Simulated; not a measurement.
System: CH on a slab of content NbAs₂.

Starting cell:
```
CELL_PARAMETERS angstrom
3.41070 0.00000 0.00000
-1.70540 4.71740 0.00000
0.00000 0.00000 30.31820
ATOMIC_POSITIONS crystal
As 0.29798 0.55929 0.28036
Nb 0.70914 0.38161 0.34268
As 0.99393 0.95120 0.36281
As 0.27109 0.50552 0.41110
Nb 0.55589 0.07510 0.43123
As 0.96705 0.89743 0.49355
As 0.70668 0.37695 0.50685
Nb 0.11697 0.19668 0.56886
As 0.40239 0.76751 0.58917
As 0.67297 0.30976 0.63968
Nb 0.95648 0.87668 0.65755
As 0.29014 0.54474 0.70359
```

Input of one of the runs behind the figure:
```
crystal:
  lattice:
    - [3.4107075951, 0.0, 0.0]
    - [-1.7053537975, 4.7174039814, 0.0]
    - [0.0, 0.0, 33.4181619771]
  atoms:
    - { symbol: As, position: [0.29797901, 0.5592913533, 0.2543527082] }
    - { symbol: Nb, position: [0.7091408106, 0.3816149545, 0.3108950187] }
    - { symbol: As, position: [0.9939312296, 0.9511957925, 0.3291576506] }
    - { symbol: As, position: [0.2710947362, 0.5055228058, 0.3729645726] }
    - { symbol: Nb, position: [0.5558851552, 0.0751036438, 0.3912272045] }
    - { symbol: As, position: [0.9670469559, 0.8974272451, 0.447769515] }
    - { symbol: As, position: [0.7066821169, 0.3769517587, 0.4598295676] }
    - { symbol: Nb, position: [0.1169666578, 0.1966807915, 0.516090448] }
    - { symbol: As, position: [0.402389721, 0.7675067956, 0.5345185035] }
    - { symbol: As, position: [0.672973566, 0.3097582957, 0.5803407091] }
    - { symbol: Nb, position: [0.9564763477, 0.8766818107, 0.5965556584] }
    - { symbol: As, position: [0.2901369639, 0.5447364364, 0.6383216295] }
    - { symbol: C, position: [0.2901369639, 0.5447364364, 0.6969723716] }
    - { symbol: H, position: [0.2901369639, 0.5447364364, 0.7298886044] }
basis:
  ecutwfc: 420
kpoints:
  mp_grid: { grid: [9, 6, 1] }
hamiltonian:
  xc: pbe
scf:
  occupations: { method: gaussian, width: 0.1 }
output:
  forces: true
  eigenvalues: true
  write_density: true
  write_potential: true
  elf: true
  volumetric_format: npy
relax:
  adjacent_minimum: "off"
  f_tol: 0.03
  max_steps: 70
  constraints: [{ sites: [0, 1, 2, 3, 4, 5] }]
efield:
  axis: 3
  dipole_correction: true
  ramp_width: 0.04
```

Command:
```bash
dft run input.yaml --threads 4 --pin off --max-ram 10240MiB --backend cpu --events-out ev --progress --plain --runs-dir out
```

How it was computed, with an electronic-structure code: adsorption at several starting sites on a slab cut from the named crystal, one adsorbate a surface cell, the lower planes held, the adsorption energy counts from the clean slab and the free, spin-polarised adsorbate, negative where bound, plane waves with PAW datasets, Γ-centred k mesh. Level: PBE, no spin polarisation.

- crystal formula: NbAs2
- crystal space group number: 12
- Miller index h: 0
- Miller index k: 0
- Miller index l: 1
- top plane: As
- bottom plane: As
- planes: 12
- surface cell: (1, 1)
- slab thickness as cut: 13.32 Å
- vacuum: 17 Å
- surface area: 16.09 Å²
- wave cutoff: 420 eV
- k mesh: 9×6×1
- occupations: Gaussian
- smearing width: 0.1 eV
- boundary: dipole corrected
- adsorbate: CH

Sites are named by a rule of distances and placed in fractions of the cell vectors a and b; the slab's top layers relax too; key: 1 = top site at (0.29, 0.55); 2 = hollow site at (0.62, 0.21).

What does the calculation give for the adsorption energy of each starting site?

The adsorbate slid sideways from no. 1 (by 1.4 Å) and no. 2 (by 0.4 Å). Among these starts the lowest is no. 2, at −5.906 eV; no. 1 is 0.779 eV higher.

| starting site | adsorption energy (eV) | height over highest slab atom (Å) | lateral move (Å) | dipole change (e Å) |
| --- | --- | --- | --- | --- |
| no. 1 | −5.127 | −0.506 | 1.42 | −0.009 |
| no. 2 | −5.906 | −0.674 | 0.43 | 0.034 |

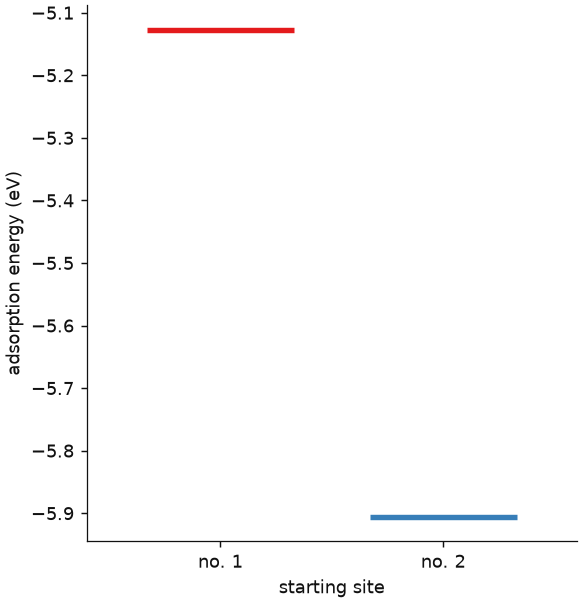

Note: k mesh lowers the symmetry; xc potential rough in thin density.

Time and hardware: 3 timed runs behind this (PBE relaxation; inputs of 12 to 14 atoms) took 8.4 to 28 min of wall time each, on 4 threads of Arm Neoverse V2 or Intel Xeon Platinum 8259CL (Skylake/Cascade Lake). The hosts were shared, and the program was a development build.
